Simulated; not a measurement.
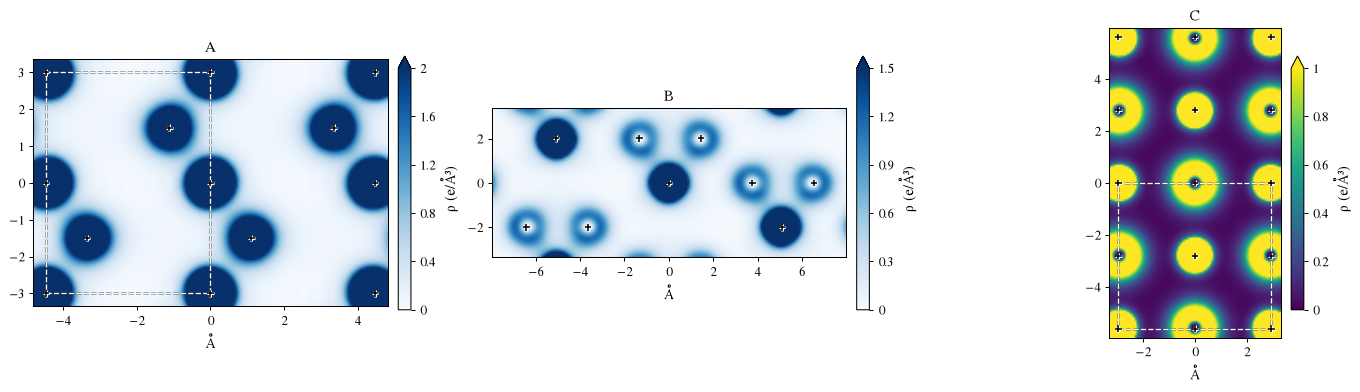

The valence charge density (pseudo) of 3 systems, each on a plane through atoms (crosses mark nuclei in the plane).

Computed with DFT, HSE06, plane waves, PAW.

System 1: NaCl, the (110) plane of the conventional cell. Space group I4/mmm; started from the measured structure prototype, which need not be the ambient phase; changed on purpose from its base cell (uniaxial z strain +5.1%).

System 2: PtS2, the (110) plane of the conventional cell. Space group R3m; started from the 3R (MoS2) bulk prototype, which need not be the ambient phase; not relaxed (largest force 0.5 eV/Å).

System 3: Cu2O, the (11̄0) plane of the conventional cell. Space group P4₂/nnm; started from the measured structure prototype, which need not be the ambient phase; changed on purpose from its base cell (uniaxial z strain +5.1%); computed pressure about −3 GPa in this cell; computed without spin polarisation.

```cif
data_structure
_symmetry_space_group_name_H-M 'P 1'
_symmetry_Int_Tables_number 1
_cell_length_a 4.2461
_cell_length_b 4.2461
_cell_length_c 4.4622
_cell_angle_alpha 90.000
_cell_angle_beta 90.000
_cell_angle_gamma 90.000
_cell_volume 80.45
loop_
_atom_site_label
_atom_site_type_symbol
_atom_site_fract_x
_atom_site_fract_y
_atom_site_fract_z
_atom_site_occupancy
Cu1 Cu 0.25000 0.25000 0.25000 1
Cu2 Cu 0.25000 0.75000 0.75000 1
Cu3 Cu 0.75000 0.75000 0.25000 1
Cu4 Cu 0.75000 0.25000 0.75000 1
O1 O 0.00000 0.00000 0.00000 1
O2 O 0.50000 0.50000 0.50000 1
```

Question: Which map belongs to which system?

Answer: Panel A is system 3, Cu2O: the plane holds Cu and O. Cu–O (1.87 Å): the density is about 0.77 e/Å³ at the midpoint. Panel B is system 2, PtS2: the plane holds Pt and S. Pt–S (2.41 Å): ρ at the midpoint is about 0.65 e/Å³. Panel C is system 1, NaCl: the plane holds Na and Cl. Na–Cl (2.80 Å): ρ at the midpoint is about 0.14 e/Å³.

Cost: 3 timed runs behind this (HSE06 single point; inputs of 2 to 6 atoms) took 16 to 49 s of wall time each, on 4 threads of AMD EPYC 7R43 (Zen 3) or Arm Neoverse V1. Launch command of the longest: `dft run input.yaml --threads 4 --pin off --max-ram 5529MiB --backend cpu --events-out ev --progress --plain --runs-dir out`. The hosts were shared, and the program was a development build.
